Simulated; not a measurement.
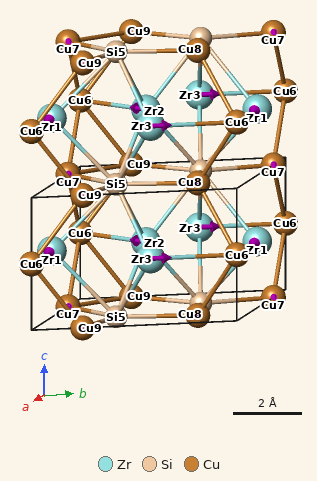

This is a relaxation of a crystal of Zr$_{3}$Cu$_{4}$Si$_{2}$ (set up in P-62m) (coarse preliminary run). The starting structure is drawn; purple arrows show the displacements (the part carried along by the change of the cell is left out), magnified 10 times.

A ball-and-stick model of the cell of the calculation, repeated 1 × 1 × 2 with one cell outlined, seen slightly off an axis.

All numbers below come from DFT LDA, scalar-relativistic, plane waves, PAW.

The input:
```yaml
crystal:
  lattice:
    - [6.371998323, 0.0, 0.0]
    - [-3.1859991615, 5.5183124206, 0.0]
    - [0.0, 0.0, 3.98]
  atoms:
    - { symbol: Zr, position: [0.58005, 0.0, 0.5] }
    - { symbol: Zr, position: [0.41995, 0.41995, 0.5] }
    - { symbol: Zr, position: [0.0, 0.58005, 0.5] }
    - { symbol: Si, position: [0.3333333333, 0.6666666667, 0.0] }
    - { symbol: Si, position: [0.6666666667, 0.3333333333, 0.0] }
    - { symbol: Cu, position: [0.0, 0.0, 0.5] }
    - { symbol: Cu, position: [0.24905, 0.0, 0.0] }
    - { symbol: Cu, position: [0.75095, 0.75095, 0.0] }
    - { symbol: Cu, position: [0.0, 0.24905, 0.0] }
basis:
  ecutwfc: 420
kpoints:
  mp_grid: { grid: [6, 6, 6] }
hamiltonian:
  xc: lda
scf:
  occupations: { method: gaussian, width: 0.1 }
output:
  forces: true
  stress: true
  eigenvalues: true
relax:
  adjacent_minimum: "off"
  f_tol: 0.05
  max_steps: 80
  cell: { stress_tol: 0.5 }
```

Atoms of which element are displaced furthest, and by how much?

Answer. Zirconium: up to 0.067 Å, against 0.017 Å for copper.

Describe the change and its energy.

Answer. Over 3 accepted moves (4 points after the start) the energy falls by 30.1 meV per atom. Largest force component: 0.48 eV/Å at the start, 0.043 eV/Å at the end. Pressure: −8.08 GPa at the start and −0.13 GPa at the end. At 1 point the geometry stayed and the basis and grid were re-selected for the new cell (energy shift of 0.3 meV per atom at most each time). The largest moves relative to the cell, 0.067 Å, are those of Zr1, Zr2 and Zr3. Zr2 goes along [−1 −1 0]. By element the largest moves are Zr 0.067 Å, Cu 0.017 Å. Si stays in place. The drawn cell changes as follows: a = b 6.372 → 6.245 Å (−2.0 %), c 3.980 → 3.916 Å (−1.6 %); the volume changes by −5.5 %. Near-neighbour distances that change, for instance: Zr1–Cu6 2.676 → 2.555 Å, Zr1–Cu8 3.065 → 2.966 Å, Cu7–Cu8 2.749 → 2.665 Å, Cu6–Cu7 2.545 → 2.490 Å. Bond angles that change, for instance: Si4–Zr3–Si5 158.7° → 155.9°. The space group stays P-62m (No. 189). The run took about 110 core-seconds on a shared host.
